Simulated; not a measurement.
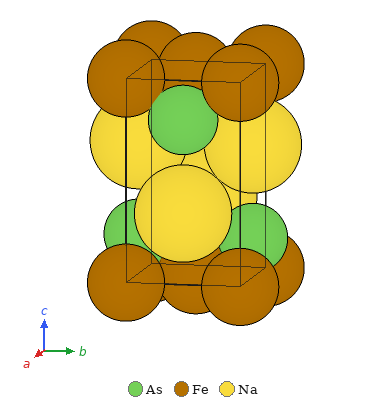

Shown here is a space-filling view of the crystal, taken slightly off an axis. One conventional unit cell is outlined, and atoms on its boundary appear in each equivalent place.

NaFeAs, PbFCl type, space group P4/nmm (No. 129), a = 3.950 Å, b = 3.950 Å, c = 6.993 Å, α = 90.00°, β = 90.00°, γ = 90.00°. The model was built from a structure listed in the Materials Project. Earlier steps of the study, as a rule a relaxation of our own, may have changed the cell and positions, so they can lie some per cent off the listed ones. The program was used for an electronic-structure calculation on it.

This one geometry was computed with an electronic-structure code (DFT, plane waves, PAW) at three levels of theory: LDA, PBEsol and PBE with spin-orbit coupling.

Which level gives the highest pressure at this volume, and what does that say about its equilibrium volume?

Answer. Highest: PBE with spin-orbit coupling (0.0 GPa), which points to the largest equilibrium volume. Lowest, with the smallest volume: LDA (-7.4 GPa). Levels within 0.5 GPa of each other can't be told apart.

How does the band gap change with the level of theory?

Answer. All levels give a metal.

Collect the results in a table.

Answer.
| level | cutoff (eV) | k-mesh of the run's cell | gap (eV) | pressure (GPa) | absolute moment (μB/atom) |
| --- | --- | --- | --- | --- | --- |
| LDA | 420 | 8×8×4 | metal | -7.4 | 0.53 |
| PBEsol | 420 | 8×8×4 | metal | -3.5 | 0.64 |
| PBE with spin-orbit coupling | 420 | 8×8×4 | metal | 0.0 | 0.66 |

Gaps are taken on the k-mesh or band path of each run.

Wall-clock times with 6 atoms in the input: PBEsol single point, 19 s; LDA single point, 25 s; PBE single point with spin-orbit coupling, 92 s. They ran on 4 threads of Arm Neoverse V2. Launch command: `dft run input.yaml --threads 4 --pin off --max-ram 7168MiB --backend cpu --events-out ev --progress --plain --runs-dir out`. Each time covers all that its run computed. The hosts were shared, and the program was a development build.
